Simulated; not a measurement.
## Electronic structure of NiO2 in real space

Input

```
crystal:
  lattice:
    - [2.8114494735, 0.0, 0.0]
    - [-1.4057247368, 2.4347866655, 0.0]
    - [0.0, 0.0, 9.99430323]
  atoms:
    - { symbol: Ni, position: [0.0, 0.0, 0.0] }
    - { symbol: Ni, position: [0.0, 0.0, 0.5] }
    - { symbol: O, position: [0.6666666667, 0.3333333333, 0.0915931262] }
    - { symbol: O, position: [0.6666666667, 0.3333333333, 0.4084068738] }
    - { symbol: O, position: [0.3333333333, 0.6666666667, 0.9084068738] }
    - { symbol: O, position: [0.3333333333, 0.6666666667, 0.5915931262] }
basis:
  ecutwfc: 500
kpoints:
  mp_grid: { grid: [12, 12, 4] }
hamiltonian:
  xc: r2scan
scf:
  occupations: { method: gaussian, width: 0.05 }
output:
  forces: true
  stress: true
  eigenvalues: true
  write_density: true
  write_potential: true
  elf: true
  volumetric_format: npy
```

Command:

```sh
dft run input.yaml --threads 1 --pin off --max-ram 2560MiB --backend cpu --events-out ev --progress --plain --runs-dir out
```

Below, planes, directions and counts refer to the conventional cell (a = 2.81 Å, b = 2.81 Å, c = 9.99 Å, α = 90.00°, β = 90.00°, γ = 120.00°).

Space group P6₃/mmc; a cell that goes back to a database of computed crystals (as listed there, or changed since), not necessarily the ambient phase; computed pressure about −2 GPa in this cell; computed without spin polarisation.

Level of theory: DFT r2SCAN, scalar-relativistic, plane waves, PAW.

In a PAW calculation such maps are meaningful between the atoms, not at the nuclei.

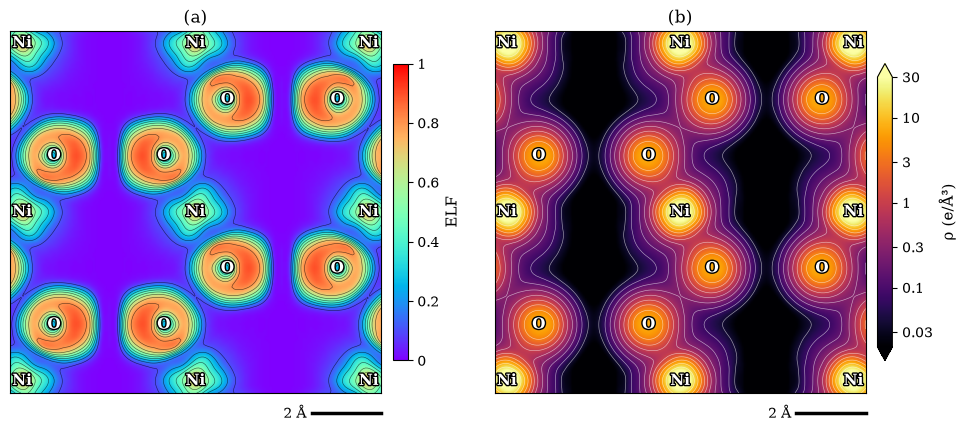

Figure 1. (a) electron localisation function; (b) valence charge density (pseudo) on the (110) plane of the conventional cell.

> What do the fields say about this system?

The section cuts through Ni and O sites.
Ni–O (1.86 Å): the density is about 0.84 e/Å³ at the midpoint; the ELF peaks at about 0.85 in the valence shell of O, 0.7 Å from its nucleus, and is about 0.30 at the midpoint.
Between the atoms the lowest density in this plane is 0.004 e/Å³.
The features right at Ni lie inside the PAW spheres, where the map follows smoothed inner orbitals and isn't to be read closely.

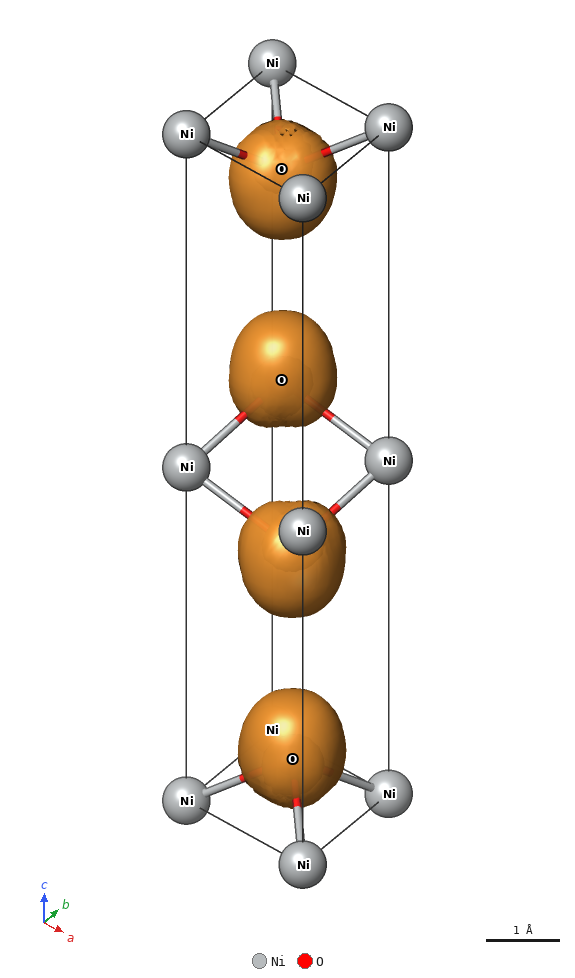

Figure 2. Isosurface of the ELF at 0.75 (orange), seen at an oblique angle. Core shells and regions of very low density are left out. Sticks mark near contacts.

> What do the ELF domains correspond to?

The surface consists of four regions wrapped around O (the valence shell of each), counted in one cell of 6 atoms. Regions shared between cells count once.

> Metal or insulator at this level of theory?

It is gapped, with a Kohn–Sham gap of 1.5 eV on the k-point mesh (the band edges may lie off the mesh, which would make the gap smaller).

The r2SCAN single point behind this (6 atoms in its input) took 51 s (wall time) on one thread of Intel Xeon at 2.5 GHz (Skylake/Cascade Lake), with a peak memory of 0.61 GiB. The host was shared with other jobs. The program was a development build.
